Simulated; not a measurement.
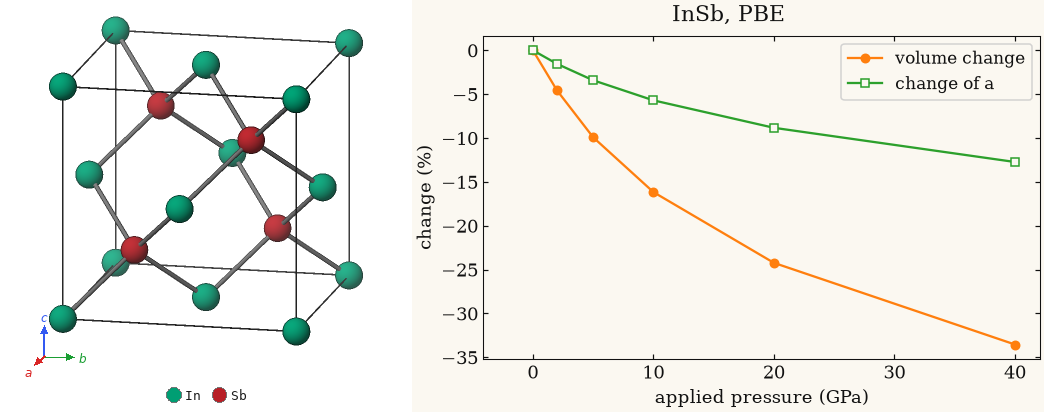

Plotted: volume change and change of a against applied pressure for InSb, space group F-43m (No. 216). The conventional cell is drawn beside the plot.

Structure:
```cif
data_structure
_symmetry_space_group_name_H-M 'P 1'
_symmetry_Int_Tables_number 1
_cell_length_a 4.6904
_cell_length_b 4.6904
_cell_length_c 4.6904
_cell_angle_alpha 60.000
_cell_angle_beta 60.000
_cell_angle_gamma 60.000
_cell_volume 72.96
loop_
_atom_site_label
_atom_site_type_symbol
_atom_site_fract_x
_atom_site_fract_y
_atom_site_fract_z
_atom_site_occupancy
In1 In 0.00000 0.00000 0.00000 1
Sb1 Sb 0.25000 0.25000 0.25000 1
```

Calculation: volume, enthalpy and cell of a crystal along a series of hydrostatic pressures at zero temperature, keeping its symmetry; changes are against the given cell; the k mesh follows the cell and the gap; plane waves with PAW datasets, Γ-centred k mesh. Level: PBE, no spin polarisation.

- wave cutoff: 420 eV
- occupations: Gaussian
- k mesh at zero pressure: 12×12×12
- smearing width at zero pressure: 0.1 eV

The change of b equals the change of a; the change of c equals the change of a.

The point at applied pressure −2 GPa is left out of the plot. What does the calculation give there?

| applied pressure (GPa) | volume change (%) | change of a (%) |
| --- | --- | --- |
| −2 | 6.72 | 2.19 |

Note: a crossing between the sampled k points may be missed; the gap is small or closes, and spin-orbit coupling could change it.

Time and hardware: 7 timed runs behind this (inputs of 2 atoms) took 31 to 46 s of wall time each (median 38 s), on one thread of Arm Neoverse V1. For example: PBE cell relaxation, 31 s. Launch command: `dft run input.yaml --threads 1 --pin off --max-ram 2560MiB --backend cpu --events-out ev --progress --plain --runs-dir out`. The hosts were shared, so the times are rough. The program was a development build.
